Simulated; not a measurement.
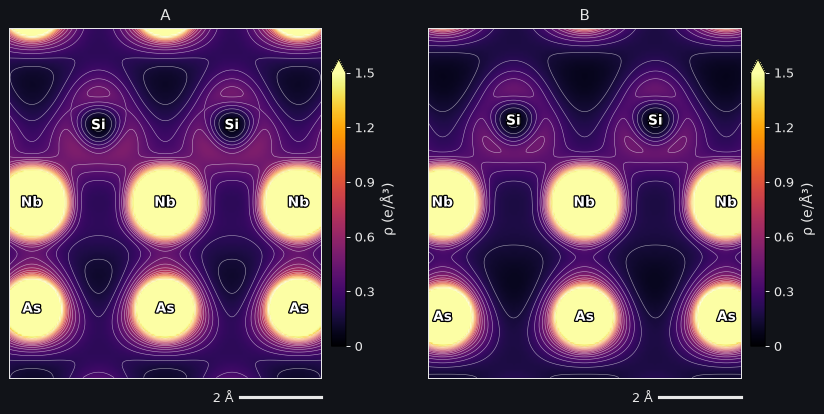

NbSiAs. The valence charge density (pseudo) of two cells that differ in size, on the (100) plane of each (indices in the axes of the calculation cell), at one length scale and on one colour scale: B has 15.9 Å³ an atom and A 13.2.

Space group P4/nmm.

Method: DFT PBEsol, scalar-relativistic, plane waves, PAW.

The larger cell:

```
CELL_PARAMETERS angstrom
3.47581 0.00000 0.00000
0.00000 3.47581 0.00000
0.00000 0.00000 7.87213
ATOMIC_POSITIONS crystal
Nb 0.50000 0.00000 0.25463
Nb 0.00000 0.50000 0.74537
Si 0.00000 0.00000 0.00000
Si 0.50000 0.50000 0.00000
As 0.50000 0.00000 0.61093
As 0.00000 0.50000 0.38907
```

The smaller cell: a = 3.267 Å, b = 3.267 Å, c = 7.400 Å, α = 90.00°, β = 90.00°, γ = 90.00°.

What changes from the larger cell to the smaller?

Answer. From the larger cell to the smaller, one Nb–As contact goes from 2.80 to 2.60 Å, and the density at its midpoint from 0.32 to 0.44 e/Å³; Nb–Si goes from 2.65 to 2.50 Å, and the density at its midpoint from 0.38 to 0.48 e/Å³; the pressure goes from 0.0 to 46 GPa.

Wall-clock times with 6 atoms in the input: PBEsol relaxation, 66 s on one thread of Arm Neoverse V1; PBEsol cell relaxation, 78 s on one thread of Arm Neoverse V2. The times give a sense of scale, and aren't a controlled comparison. The hosts were shared, so the times are rough. The program was a development build.
